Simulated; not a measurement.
**TaCuN2: density, localisation and related maps**

Input

```
crystal:
  lattice:
    - [3.0903292511, 0.0, 0.0]
    - [-1.5451646256, 2.6763036375, 0.0]
    - [0.0, 0.0, 17.4465839386]
  atoms:
    - { symbol: Ta, position: [0.6666666667, 0.3333333333, 0.8333333333] }
    - { symbol: Ta, position: [0.3333333333, 0.6666666667, 0.1666666667] }
    - { symbol: Ta, position: [0.0, 0.0, 0.5] }
    - { symbol: Cu, position: [0.0, 0.0, 0.0] }
    - { symbol: Cu, position: [0.6666666667, 0.3333333333, 0.3333333333] }
    - { symbol: Cu, position: [0.3333333333, 0.6666666667, 0.6666666667] }
    - { symbol: "N", position: [0.3333333333, 0.6666666667, 0.77223475] }
    - { symbol: "N", position: [0.0, 0.0, 0.8944319167] }
    - { symbol: "N", position: [0.0, 0.0, 0.1055680833] }
    - { symbol: "N", position: [0.6666666667, 0.3333333333, 0.22776525] }
    - { symbol: "N", position: [0.6666666667, 0.3333333333, 0.4389014166] }
    - { symbol: "N", position: [0.3333333333, 0.6666666667, 0.5610985834] }
basis:
  ecutwfc: 420
kpoints:
  mp_grid: { grid: [12, 12, 2] }
hamiltonian:
  xc: pbesol
scf:
  occupations: { method: gaussian, width: 0.02 }
output:
  forces: true
  stress: true
  eigenvalues: true
  write_density: true
  write_potential: true
  elf: true
  volumetric_format: npy
relax:
  adjacent_minimum: "off"
  f_tol: 0.008
  max_steps: 40
  cell: { stress_tol: 0.015, fix: [a, b, gamma] }
```

Command:

```sh
dft run input.yaml --threads 1 --pin off --max-ram 2560MiB --backend cpu --events-out ev --progress --plain --runs-dir out
```

Below, planes, directions and counts refer to the conventional cell (a = 3.09 Å, b = 3.09 Å, c = 17.43 Å, α = 90.00°, β = 90.00°, γ = 120.00°).

The fields are those of the run's last geometry, not of the input's.

Space group R-3m; changed on purpose from its base cell (biaxial strain in the a-b plane, c and atoms relaxed: -1.0 %); computed pressure about 3 GPa in this cell; computed without spin polarisation.

Method: DFT PBEsol, scalar-relativistic, plane waves, PAW.

In a PAW calculation such maps are meaningful between the atoms, not at the nuclei.

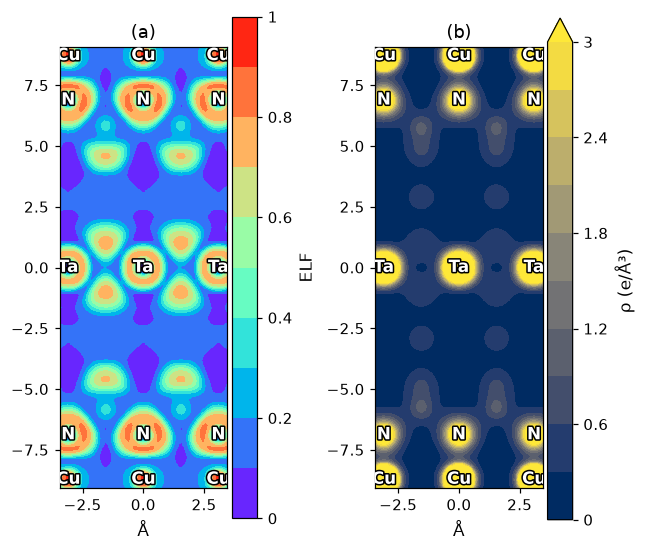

Figure 1. (a) electron localisation function; (b) valence charge density (pseudo) on the (100) plane of the conventional cell.

**Read the bonding off the picture.**

The plane passes through Ta, Cu and N nuclei. Atoms just off the plane (Ta, 0.9 Å away, Cu, 0.9 Å away and N, 0.9 Å away) can leave unmarked features too. Cu–N (1.83 Å): the density is about 0.96 e/Å³ at the midpoint; the ELF peaks at about 0.85 in the valence shell of N, 0.6 Å from its nucleus, and is about 0.30 at the midpoint. Ta–Ta (3.09 Å): ρ at the midpoint is about 0.27 e/Å³; the ELF is about 0.20 at the midpoint (no localised pair shows between them). Between the atoms the lowest density in this plane is 0.04 e/Å³. The features right at Ta and Cu lie inside the PAW spheres, where the map follows smoothed inner orbitals and isn't to be read closely.

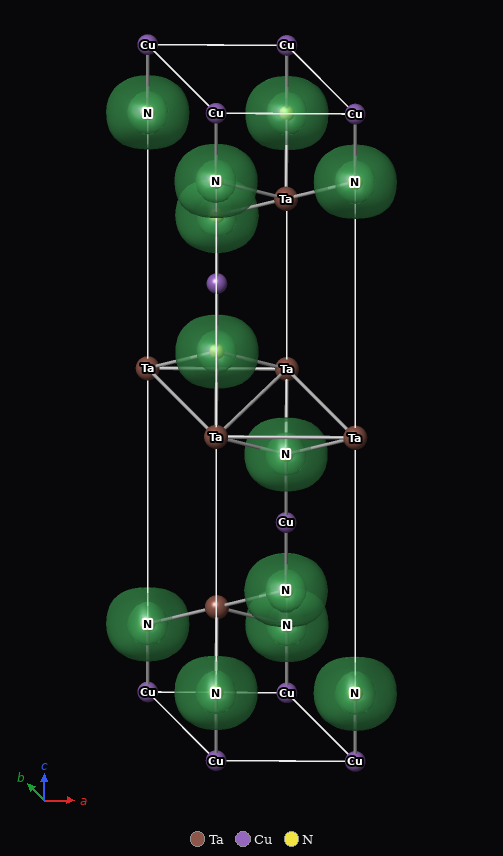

Figure 2. Isosurface of the ELF at 0.7 (green), seen at an oblique angle. Core shells and regions of very low density are left out. Sticks mark near contacts.

**Describe the localisation domains.**

The surface consists of six regions wrapped around N (the valence shell of each), counted in one cell of 12 atoms. Any copies at cell faces, edges or corners count once. Profiles from the grid: Ta–N (2.08 Å): the ELF peaks at about 0.80 in the valence shell of N, 0.6 Å from its nucleus, and drops to about 0.25 between the two atoms; no localised pair shows between them.

**Does the calculation give a band gap?**

It is gapped, with a Kohn–Sham gap of 0.30 eV on the k-point mesh, an upper bound to the gap of this method.

The PBEsol cell relaxation behind this (12 atoms in its input) took 2.7 min (wall time) on one thread of Arm Neoverse V1, with a peak memory of 0.62 GiB. The host was shared, so the time is rough. The program was a development build.
